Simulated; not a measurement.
## Band-structure calculation, with input and output: CsCu2I3 (part 2 of 2)

Continued. System: CsCu2I3 (12 atoms in the cell). Method: DFT PBE, spin-orbit coupling, plane waves, PAW; cutoff 420 eV, 4×4×6 k-mesh, Gaussian smearing of 0.02 eV. The structure derives from an entry of the Crystallography Open Database.

Geometry of the input (Å; fractional positions):
```
5.0940  -6.8717  0.0000
5.0940  6.8717  0.0000
0.0000  0.0000  6.4251
Cs 0.3366  0.6634  0.2500
Cs 0.6634  0.3366  0.7500
Cu 0.8705  0.8705  0.0000
Cu 0.1295  0.1295  0.5000
Cu 0.1295  0.1295  0.0000
Cu 0.8705  0.8705  0.5000
I  0.8775  0.1225  0.2500
I  0.1225  0.8775  0.7500
I  0.8361  0.6153  0.2500
I  0.1639  0.3847  0.7500
I  0.6153  0.8361  0.7500
I  0.3847  0.1639  0.2500
```

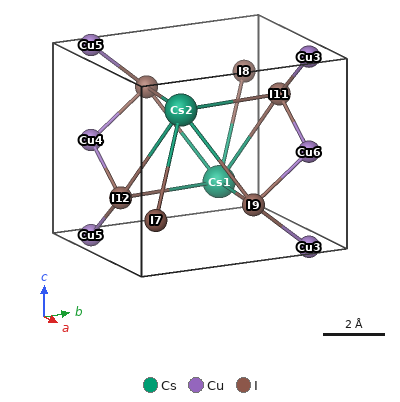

**Figure 1.** The input geometry (ball-and-stick view of the cell of the calculation, seen slightly off an axis; atoms are numbered from 1 in the order of the input).

The program's output, continued
```
  k-point 0: bands = ["-105.3541", "-105.3541", "-105.3540", "-105.3540", "-105.3526", "-105.3526", "-105.3525", "-105.3525", "-64.5224", "-64.5224", "-64.5216", "-64.5216", "-64.5173", "-64.5173", "-64.5165", "-64.5165", "-61.9613", "-61.9613", "-61.9604", "-61.9604", "-61.9521", "-61.9521", "-61.9511", "-61.9511", "-61.9111", "-61.9111", "-61.9098", "-61.9098", "-61.9089", "-61.9089", "-61.9076", "-61.9076", "-40.5754", "-40.5754", "-40.5754", "-40.5754", "-40.5261", "-40.5261", "-40.5261", "-40.5261",
      "-39.8883", "-39.8883", "-39.8883", "-39.8883", "-39.8883", "-39.8883", "-39.8883", "-39.8883", "-39.8335", "-39.8335", "-39.8335", "-39.8335", "-39.8335", "-39.8335", "-39.8335", "-39.8335", "-38.8739", "-38.8739", "-38.8738", "-38.8738", "-38.8320", "-38.8320", "-38.8319", "-38.8319", "-38.8097", "-38.8097", "-38.8097", "-38.8097", "-38.1872", "-38.1872", "-38.1872", "-38.1872", "-38.1871", "-38.1871", "-38.1871", "-38.1871", "-38.1441", "-38.1441", "-38.1440", "-38.1440",
      "-38.1440", "-38.1440", "-38.1440", "-38.1440", "-38.1149", "-38.1149", "-38.1149", "-38.1149", "-38.1149", "-38.1149", "-38.1149", "-38.1149", "-15.9582", "-15.9582", "-15.9556", "-15.9556", "-7.5122", "-7.5122", "-7.2244", "-7.2244", "-6.6315", "-6.6315", "-6.5759", "-6.5759", "-6.4807", "-6.4807", "-6.4780", "-6.4780", "-3.9312", "-3.9312", "-3.9139", "-3.9139", "-2.3561", "-2.3561", "-2.3095", "-2.3095", "-2.3038", "-2.3038", "-2.2864", "-2.2864",
      "0.6038", "0.6038", "0.8916", "0.8916", "1.0685", "1.0685", "1.6349", "1.6349", "2.0814", "2.0814", "2.0903", "2.0903", "2.3023", "2.3023", "2.5817", "2.5817", "2.6279", "2.6279", "2.7034", "2.7034", "2.8378", "2.8378", "2.9005", "2.9005", "3.0739", "3.0739", "3.1008", "3.1008", "3.3372", "3.3372", "3.3867", "3.3867", "3.6183", "3.6183", "3.7435", "3.7435", "3.9056", "3.9056", "3.9416", "3.9416",
      "4.1341", "4.1341", "4.1836", "4.1836", "4.3034", "4.3034", "4.3830", "4.3830", "4.4890", "4.4890", "4.5420", "4.5420", "4.5934", "4.5934", "4.6111", "4.6111", "4.7415", "4.7415", "4.8897", "4.8897", "4.8898", "4.8898", "5.0858", "5.0858", "5.0977", "5.0977", "5.1807", "5.1807", "5.2860", "5.2860", "5.3271", "5.3271", "5.6180", "5.6180", "5.9275", "5.9275", "7.6796", "7.6796", "8.4588", "8.4588",
      "8.9668", "8.9668", "8.9861", "8.9861", "9.1850", "9.1850", "9.2185", "9.2185", "9.5904", "9.5904", "9.6991", "9.6991", "9.8725", "9.8725", "10.1808", "10.1808", "10.3037", "10.3037", "10.5003", "10.5003", "11.2000", "11.2000", "11.3940", "11.3940", "11.4921", "11.4921", "11.5749", "11.5749", "11.6902", "11.6902", "11.7680", "11.7680", "11.8593", "11.8593", "12.1421", "12.1421"]
  k-point 1: bands = ["-105.3541", "-105.3541", "-105.3540", "-105.3540", "-105.3526", "-105.3526", "-105.3525", "-105.3525", "-64.5223", "-64.5223", "-64.5217", "-64.5217", "-64.5172", "-64.5172", "-64.5166", "-64.5166", "-61.9612", "-61.9612", "-61.9605", "-61.9605", "-61.9521", "-61.9521", "-61.9511", "-61.9511", "-61.9111", "-61.9111", "-61.9099", "-61.9099", "-61.9088", "-61.9088", "-61.9077", "-61.9077", "-40.5754", "-40.5754", "-40.5754", "-40.5754", "-40.5261", "-40.5261", "-40.5261", "-40.5261",
      "-39.8883", "-39.8883", "-39.8883", "-39.8883", "-39.8883", "-39.8883", "-39.8883", "-39.8883", "-39.8335", "-39.8335", "-39.8335", "-39.8335", "-39.8335", "-39.8335", "-39.8335", "-39.8335", "-38.8739", "-38.8739", "-38.8738", "-38.8738", "-38.8320", "-38.8320", "-38.8319", "-38.8319", "-38.8097", "-38.8097", "-38.8097", "-38.8097", "-38.1872", "-38.1872", "-38.1872", "-38.1872", "-38.1871", "-38.1871", "-38.1871", "-38.1871", "-38.1441", "-38.1441", "-38.1440", "-38.1440",
      "-38.1440", "-38.1440", "-38.1440", "-38.1440", "-38.1149", "-38.1149", "-38.1149", "-38.1149", "-38.1149", "-38.1149", "-38.1149", "-38.1149", "-15.9579", "-15.9579", "-15.9556", "-15.9556", "-7.4895", "-7.4895", "-7.2376", "-7.2376", "-6.6190", "-6.6190", "-6.5780", "-6.5780", "-6.4996", "-6.4996", "-6.4857", "-6.4857", "-3.9299", "-3.9299", "-3.9152", "-3.9152", "-2.3501", "-2.3501", "-2.3178", "-2.3178", "-2.3052", "-2.3052", "-2.2900", "-2.2900",
      "0.6287", "0.6287", "0.8378", "0.8378", "1.1003", "1.1003", "1.6814", "1.6814", "1.8532", "1.8532", "2.1126", "2.1126", "2.4317", "2.4317", "2.5568", "2.5568", "2.6538", "2.6538", "2.7121", "2.7121", "2.8830", "2.8830", "2.9209", "2.9209", "3.0306", "3.0306", "3.0946", "3.0946", "3.3162", "3.3162", "3.4151", "3.4151", "3.5255", "3.5255", "3.7588", "3.7588", "3.8520", "3.8520", "3.9845", "3.9845",
      "4.1184", "4.1184", "4.1978", "4.1978", "4.2806", "4.2806", "4.4154", "4.4154", "4.5190", "4.5190", "4.5427", "4.5427", "4.5959", "4.5959", "4.6614", "4.6614", "4.7497", "4.7497", "4.9252", "4.9252", "4.9410", "4.9410", "5.0835", "5.0835", "5.1444", "5.1444", "5.2193", "5.2193", "5.2985", "5.2985", "5.3194", "5.3194", "5.5383", "5.5383", "5.8524", "5.8524", "7.9667", "7.9667", "8.4109", "8.4109",
      "9.1120", "9.1120", "9.1232", "9.1232", "9.2414", "9.2414", "9.3248", "9.3248", "9.4439", "9.4439", "9.5130", "9.5130", "9.8457", "9.8457", "9.9482", "9.9482", "10.3737", "10.3737", "10.9967", "10.9967", "11.0274", "11.0274", "11.0695", "11.0695", "11.4662", "11.4662", "11.5145", "11.5145", "11.7486", "11.7486", "11.7633", "11.7633", "11.8022", "11.8022", "12.2452", "12.2452"]
  k-point 2: bands = ["-105.3541", "-105.3541", "-105.3540", "-105.3540", "-105.3526", "-105.3526", "-105.3525", "-105.3525", "-64.5222", "-64.5222", "-64.5218", "-64.5218", "-64.5171", "-64.5171", "-64.5167", "-64.5167", "-61.9611", "-61.9611", "-61.9606", "-61.9606", "-61.9519", "-61.9519", "-61.9513", "-61.9513", "-61.9108", "-61.9108", "-61.9102", "-61.9102", "-61.9085", "-61.9085", "-61.9079", "-61.9079", "-40.5754", "-40.5754", "-40.5754", "-40.5754", "-40.5261", "-40.5261", "-40.5261", "-40.5261",
      "-39.8883", "-39.8883", "-39.8883", "-39.8883", "-39.8883", "-39.8883", "-39.8883", "-39.8883", "-39.8335", "-39.8335", "-39.8335", "-39.8335", "-39.8335", "-39.8335", "-39.8335", "-39.8335", "-38.8739", "-38.8739", "-38.8738", "-38.8738", "-38.8320", "-38.8320", "-38.8319", "-38.8319", "-38.8097", "-38.8097", "-38.8097", "-38.8097", "-38.1872", "-38.1872", "-38.1872", "-38.1872", "-38.1871", "-38.1871", "-38.1871", "-38.1871", "-38.1441", "-38.1441", "-38.1440", "-38.1440",
      "-38.1440", "-38.1440", "-38.1440", "-38.1440", "-38.1149", "-38.1149", "-38.1149", "-38.1149", "-38.1149", "-38.1149", "-38.1149", "-38.1149", "-15.9572", "-15.9572", "-15.9559", "-15.9559", "-7.4284", "-7.4284", "-7.2798", "-7.2798", "-6.5862", "-6.5862", "-6.5796", "-6.5796", "-6.5391", "-6.5391", "-6.5088", "-6.5088", "-3.9271", "-3.9271", "-3.9187", "-3.9187", "-2.3417", "-2.3417", "-2.3312", "-2.3312", "-2.3096", "-2.3096", "-2.2964", "-2.2964",
      "0.6844", "0.6844", "0.7783", "0.7783", "1.1814", "1.1814", "1.5494", "1.5494", "1.8108", "1.8108", "2.0416", "2.0416", "2.4821", "2.4821", "2.5469", "2.5469", "2.6622", "2.6622", "2.7545", "2.7545", "2.9000", "2.9000", "2.9534", "2.9534", "3.0363", "3.0363", "3.0936", "3.0936", "3.2819", "3.2819", "3.3868", "3.3868", "3.4900", "3.4900", "3.6774", "3.6774", "3.8436", "3.8436", "3.9924", "3.9924",
      "4.1286", "4.1286", "4.2236", "4.2236", "4.2859", "4.2859", "4.4515", "4.4515", "4.4863", "4.4863", "4.5638", "4.5638", "4.6246", "4.6246", "4.7220", "4.7220", "4.8169", "4.8169", "5.0213", "5.0213", "5.0705", "5.0705", "5.1154", "5.1154", "5.2280", "5.2280", "5.2742", "5.2742", "5.3171", "5.3171", "5.3622", "5.3622", "5.4441", "5.4441", "5.6693", "5.6693", "8.2663", "8.2663", "8.3921", "8.3921",
      "8.9819", "8.9819", "9.1074", "9.1074", "9.2725", "9.2725", "9.3753", "9.3753", "9.5416", "9.5416", "9.6675", "9.6675", "10.2737", "10.2737", "10.2947", "10.2947", "10.4498", "10.4498", "10.6414", "10.6414", "11.0402", "11.0402", "11.1732", "11.1732", "11.3253", "11.3253", "11.3520", "11.3520", "11.3949", "11.3949", "11.4137", "11.4137", "12.1214", "12.1214", "12.1768", "12.1768"]
  k-point 27: bands = ["-105.3540", "-105.3540", "-105.3540", "-105.3540", "-105.3525", "-105.3525", "-105.3525", "-105.3525", "-64.5220", "-64.5220", "-64.5220", "-64.5220", "-64.5169", "-64.5169", "-64.5169", "-64.5169", "-61.9609", "-61.9609", "-61.9609", "-61.9609", "-61.9516", "-61.9516", "-61.9516", "-61.9516", "-61.9105", "-61.9105", "-61.9105", "-61.9105", "-61.9082", "-61.9082", "-61.9082", "-61.9082", "-40.5754", "-40.5754", "-40.5754", "-40.5754", "-40.5261", "-40.5261", "-40.5261", "-40.5261",
      "-39.8883", "-39.8883", "-39.8883", "-39.8883", "-39.8883", "-39.8883", "-39.8883", "-39.8883", "-39.8335", "-39.8335", "-39.8335", "-39.8335", "-39.8335", "-39.8335", "-39.8335", "-39.8335", "-38.8739", "-38.8739", "-38.8739", "-38.8739", "-38.8320", "-38.8320", "-38.8320", "-38.8320", "-38.8097", "-38.8097", "-38.8097", "-38.8097", "-38.1871", "-38.1871", "-38.1871", "-38.1871", "-38.1871", "-38.1871", "-38.1871", "-38.1871", "-38.1440", "-38.1440", "-38.1440", "-38.1440",
      "-38.1440", "-38.1440", "-38.1440", "-38.1440", "-38.1149", "-38.1149", "-38.1149", "-38.1149", "-38.1149", "-38.1149", "-38.1149", "-38.1149", "-15.9564", "-15.9564", "-15.9564", "-15.9564", "-7.3286", "-7.3286", "-7.3286", "-7.3286", "-6.6058", "-6.6058", "-6.6058", "-6.6058", "-6.5497", "-6.5497", "-6.5497", "-6.5497", "-3.9112", "-3.9112", "-3.9112", "-3.9112", "-2.3078", "-2.3078", "-2.3078", "-2.3078", "-2.2977", "-2.2977", "-2.2977", "-2.2977",
      "0.9068", "0.9068", "0.9068", "0.9068", "1.5189", "1.5189", "1.5189", "1.5189", "2.0092", "2.0092", "2.0092", "2.0092", "2.2030", "2.2030", "2.2030", "2.2030", "2.5042", "2.5042", "2.5042", "2.5042", "2.7609", "2.7609", "2.7609", "2.7609", "3.0611", "3.0611", "3.0611", "3.0611", "3.2882", "3.2882", "3.2882", "3.2882", "3.5083", "3.5083", "3.5083", "3.5083", "3.9010", "3.9010", "3.9010", "3.9010",
      "4.1932", "4.1932", "4.1932", "4.1932", "4.3789", "4.3789", "4.3789", "4.3789", "4.5305", "4.5305", "4.5305", "4.5305", "4.7546", "4.7546", "4.7546", "4.7546", "4.9283", "4.9283", "4.9283", "4.9283", "5.0870", "5.0870", "5.0870", "5.0870", "5.1402", "5.1402", "5.1402", "5.1402", "5.3302", "5.3302", "5.3302", "5.3302", "5.4116", "5.4116", "5.4116", "5.4116", "9.0534", "9.0534", "9.0534", "9.0534",
      "9.6996", "9.6996", "9.6996", "9.6996", "9.7342", "9.7342", "9.7342", "9.7342", "10.1702", "10.1702", "10.1702", "10.1702", "10.6828", "10.6828", "10.6828", "10.6828", "10.8808", "10.8808", "10.8808", "10.8808", "10.9611", "10.9611", "10.9611", "10.9611", "11.2654", "11.2654", "11.2654", "11.2654", "11.6064", "11.6064", "11.6064", "11.6064", "12.0846", "12.0846", "12.0846", "12.0846"]
--- Löwdin populations: 12 sites ---
  site symbol       q [e]
     0     Cs      8.2792
     1     Cs      8.2792
     2     Cu     18.5475
     3     Cu     18.5475
     4     Cu     18.5475
     5     Cu     18.5475
     6      I     17.2663
     7      I     17.2663
     8      I     17.4732
     9      I     17.4732
    10      I     17.4732
    11      I     17.4732
  spilling = 0.004215 (of n_electrons = 196.000000)
```

File populations.tsv
```
# site	symbol	l	j	q
# orbitals = lowdin
# n_electrons = 196.000000
# spilling = 0.004215
0	Cs	0_5S	0.5	1.997110
0	Cs	0_6S	0.5	0.288302
0	Cs	1_5P	0.5	1.998469
0	Cs	1_5P	1.5	3.995327
1	Cs	0_5S	0.5	1.997110
1	Cs	0_6S	0.5	0.288302
1	Cs	1_5P	0.5	1.998469
1	Cs	1_5P	1.5	3.995327
2	Cu	0_3S	0.5	1.998232
2	Cu	0_4S	0.5	0.642988
2	Cu	1_3P	0.5	1.999870
2	Cu	1_3P	1.5	3.999694
2	Cu	2_3D	1.5	3.965369
2	Cu	2_3D	2.5	5.941342
3	Cu	0_3S	0.5	1.998232
3	Cu	0_4S	0.5	0.642988
3	Cu	1_3P	0.5	1.999870
3	Cu	1_3P	1.5	3.999694
3	Cu	2_3D	1.5	3.965369
3	Cu	2_3D	2.5	5.941342
4	Cu	0_3S	0.5	1.998232
4	Cu	0_4S	0.5	0.642988
4	Cu	1_3P	0.5	1.999870
4	Cu	1_3P	1.5	3.999694
4	Cu	2_3D	1.5	3.965369
4	Cu	2_3D	2.5	5.941342
5	Cu	0_3S	0.5	1.998232
5	Cu	0_4S	0.5	0.642988
5	Cu	1_3P	0.5	1.999870
5	Cu	1_3P	1.5	3.999694
5	Cu	2_3D	1.5	3.965369
5	Cu	2_3D	2.5	5.941342
6	I	0_5S	0.5	1.917479
6	I	1_5P	0.5	1.823265
6	I	1_5P	1.5	3.526170
6	I	2_4D	1.5	3.999763
6	I	2_4D	2.5	5.999611
7	I	0_5S	0.5	1.917479
7	I	1_5P	0.5	1.823265
7	I	1_5P	1.5	3.526170
7	I	2_4D	1.5	3.999763
7	I	2_4D	2.5	5.999611
8	I	0_5S	0.5	1.925313
8	I	1_5P	0.5	1.877432
8	I	1_5P	1.5	3.670830
8	I	2_4D	1.5	3.999872
8	I	2_4D	2.5	5.999783
9	I	0_5S	0.5	1.925313
9	I	1_5P	0.5	1.877432
9	I	1_5P	1.5	3.670830
9	I	2_4D	1.5	3.999872
9	I	2_4D	2.5	5.999783
10	I	0_5S	0.5	1.925313
10	I	1_5P	0.5	1.877432
10	I	1_5P	1.5	3.670830
10	I	2_4D	1.5	3.999872
10	I	2_4D	2.5	5.999783
11	I	0_5S	0.5	1.925313
11	I	1_5P	0.5	1.877432
11	I	1_5P	1.5	3.670830
11	I	2_4D	1.5	3.999872
11	I	2_4D	2.5	5.999783
```

Summary

- outcome: converged
- space group (tolerance 0.01 Å): Cmcm (63)
- electrons treated: 196
- free energy: −82955.3922 eV
- Fermi energy: 6.804 eV
- gap on the k-point mesh: 1.75 eV
- gap on the band path: 1.75 eV
- net moment of the cell: 0.00 μB
- integrated absolute moment: 0.00 μB
- pressure: 0.04 GPa
- largest force (length of the vector): 0.025 eV/Å
- hardware: 8 threads of Intel Xeon (Granite Rapids), 32 GiB of memory available, shared host
- wall time: 6 min (CPU time 47 min)
- peak memory: 18 GiB
